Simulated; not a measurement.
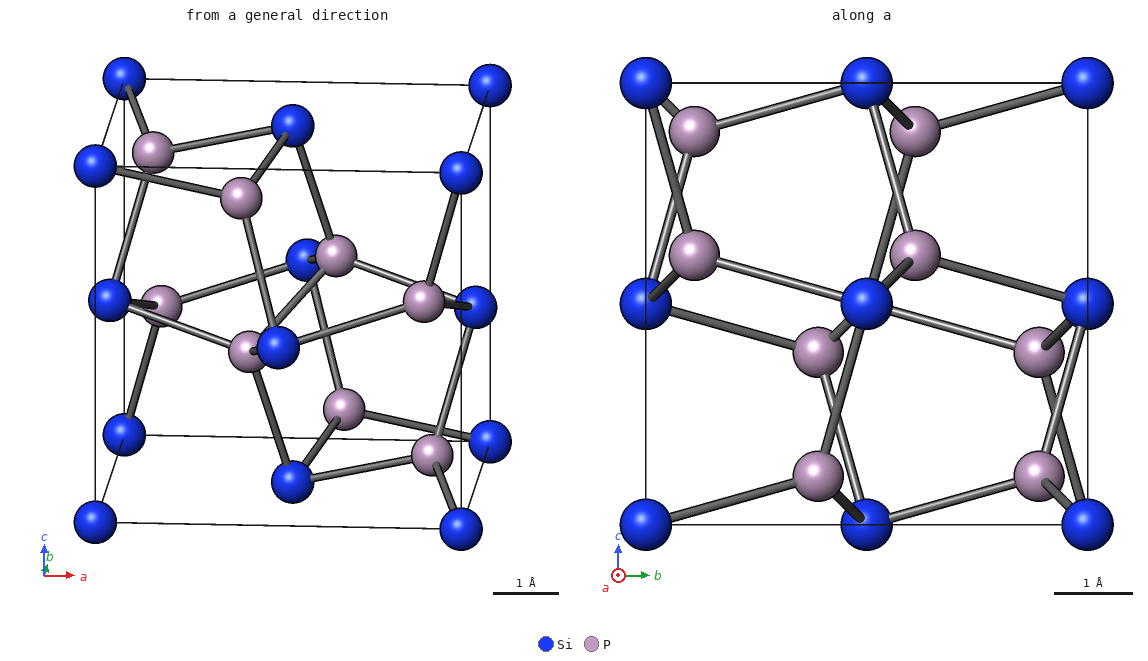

Shown here is a ball-and-stick view of the crystal, taken from a general direction and along the a axis. Atoms at the boundary of the conventional unit cell (the box) are drawn once for each face, edge or corner they touch.

Bonding distances used: P–P up to 2.48 Å, P–Si up to 2.53 Å (cut-off distances).

Work out the formula from the picture.

Answer. SiP2. The cell holds 4 Si, 8 P, counting shared atoms by their share.

What lattice type does the structure have?

Answer. Primitive cubic.

Which space group does it belong to?

Answer. Pa-3 (No. 205), with Si on 4a and P on 8c.

What is the name of this structure type?

Answer. Pyrite.

Describe the environment of the P atoms.

Answer. Each P has three Si and one P in a distorted tetrahedral arrangement (about 2.4 Å to Si, 2.2 Å to P).

Is the bonded network molecular, chain-like, layered or three-dimensional?

Answer. The bonds build a three-dimensional framework.

The structure comes from a structure as deposited in the Crystallography Open Database. The atoms were relaxed in a fixed cell with DFT, PBE, plane-wave PAW, scalar-relativistic.

The run behind this (12 atoms in its input) needed 46 s (wall time) on one thread of Intel Xeon Platinum 8488C (Sapphire Rapids). Command: `dft run input.yaml --threads 1 --pin off --max-ram 2560MiB --backend cpu --events-out ev --progress --plain --runs-dir out`. The host was shared, and the program was a development build.
